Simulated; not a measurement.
Given this structure:

```yaml
crystal:
  lattice:
    - [5.41207, 0.00000, 0.00000]
    - [0.00000, 5.41331, 0.00000]
    - [-2.63353, 0.00000, 4.79664]
  atoms:
    - { symbol: Ti, position: [0.50000, 0.36589, 0.25000] }
    - { symbol: Ti, position: [0.50000, 0.63411, 0.75000] }
    - { symbol: O, position: [0.20999, 0.87877, 0.66715] }
    - { symbol: O, position: [0.79001, 0.12123, 0.33285] }
    - { symbol: O, position: [0.79001, 0.87877, 0.83285] }
    - { symbol: O, position: [0.20999, 0.12123, 0.16715] }
    - { symbol: Ti, position: [0.00000, 0.86589, 0.25000] }
    - { symbol: Ti, position: [0.00000, 0.13411, 0.75000] }
    - { symbol: O, position: [0.70999, 0.37877, 0.66715] }
    - { symbol: O, position: [0.29001, 0.62123, 0.33285] }
    - { symbol: O, position: [0.29001, 0.37877, 0.83285] }
    - { symbol: O, position: [0.70999, 0.62123, 0.16715] }
```

Question: What does this file describe?

Answer: It has the composition TiO2. Space group C2/c (No. 15), lattice base-centred monoclinic. Cell content 4 Ti, 8 O; Z = 4. The polyhedra are TiO6 octahedra; they share corners and edges. Ti is surrounded by six O in a distorted octahedral arrangement at 1.93 to 2.00 Å. Every O atom has three Ti at 1.93 to 2.00 Å as neighbours. Some metal-metal contacts may not be counted. The bonds build a three-dimensional framework.

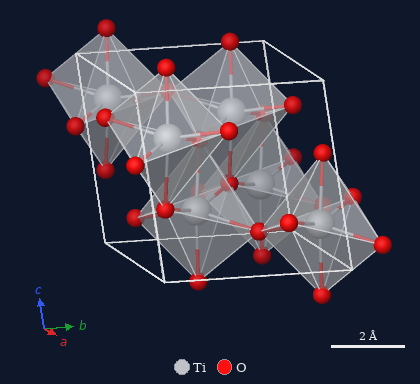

Polyhedral representation of a periodic structure, projected slightly off an axis. One conventional unit cell is framed, with atoms on its boundary repeated. A few atoms beyond the faces are included. Colours: titanium light grey, oxygen red.

Provenance: a structure listed in the Materials Project. Earlier steps of the study, as a rule a relaxation of our own, may have changed the cell and positions, so they can lie some per cent off the listed ones. A calculation with the program used it as input.

At this level of theory the run's own cell isn't at rest (stretched, at -13 GPa), so its distances can differ from those at equilibrium, the more so the softer the solid.

The LDA single point behind this (6 atoms in its input) took 10 s of wall time on one thread of Arm Neoverse V2, with a peak memory of 0.43 GiB. Command: `dft run input.yaml --threads 1 --pin off --max-ram 2560MiB --backend cpu --events-out ev --progress --plain --runs-dir out`. The host was shared, and the program was a development build.
